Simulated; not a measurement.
SrAl$_{2}$H$_{2}$

Input

```
crystal:
  lattice:
    - [4.5253, 0.0, 0.0]
    - [-2.26265, 3.9190247597, 0.0]
    - [0.0, 0.0, 4.7214]
  atoms:
    - { symbol: Sr, position: [0.0, 0.0, 0.0] }
    - { symbol: Al, position: [0.6666666667, 0.3333333333, 0.5411] }
    - { symbol: Al, position: [0.3333333333, 0.6666666667, 0.4589] }
    - { symbol: H, position: [0.6666666667, 0.3333333333, 0.9024] }
    - { symbol: H, position: [0.3333333333, 0.6666666667, 0.0976] }
hamiltonian:
  xc: pbe
  pseudopotentials: { kind: paw }
kpoints:
  mp_grid: { grid: [7, 7, 6] }
scf:
  occupations: { method: fermi_dirac, width: 0.05 }
output:
  forces: true
  stress: true
  eigenvalues: true
  write_density: true
  write_potential: true
  elf: true
  volumetric_format: npy
```

Command:

```sh
dft run input.yaml --threads 2 --pin off --max-ram 5120MiB --backend cpu --events-out ev --progress --plain --runs-dir out
```

Below, planes, directions and counts refer to the conventional cell (a = 4.53 Å, b = 4.53 Å, c = 4.72 Å, α = 90.00°, β = 90.00°, γ = 120.00°).

Space group P-3m1.

Level of theory: Kohn-Sham DFT of a periodic cell, PBE, built-in PAW.

What can the converged valence pseudo-density and electron localisation function tell about the bonding?

Al–H (1.71 Å): ρ at the midpoint is about 0.35 e/Å³; the ELF climbs to about 1 towards the hydrogen.
Sr–H (2.65 Å): the density is about 0.14 e/Å³ at the midpoint; the ELF climbs to about 1 towards the hydrogen.

Does the calculation make it a metal, or give it a gap?

It has no gap at the Fermi level in this calculation.

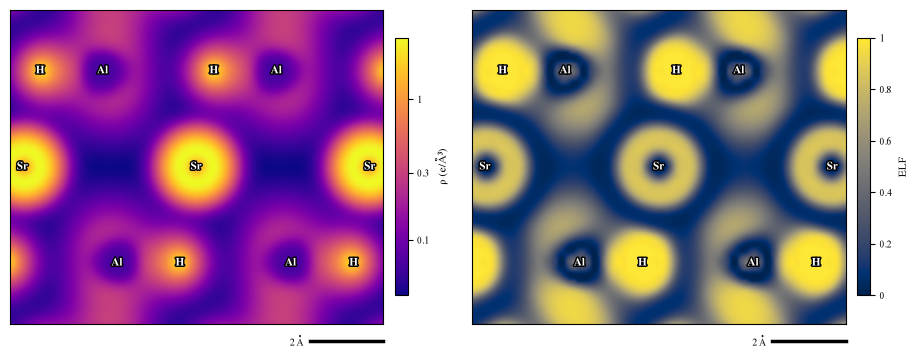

Computed valence pseudo-density and electron localisation function on the (110) plane of the conventional cell, in this order. 

Core electrons are frozen (PAW), and the valence fields are smoothed inside the atomic spheres.

Run time: the PBE single point behind this (5 atoms in its input) took 2.3 s of wall time on 2 threads of Arm Neoverse V1, with a peak memory of 0.35 GiB. The host was shared, and the program was a development build.
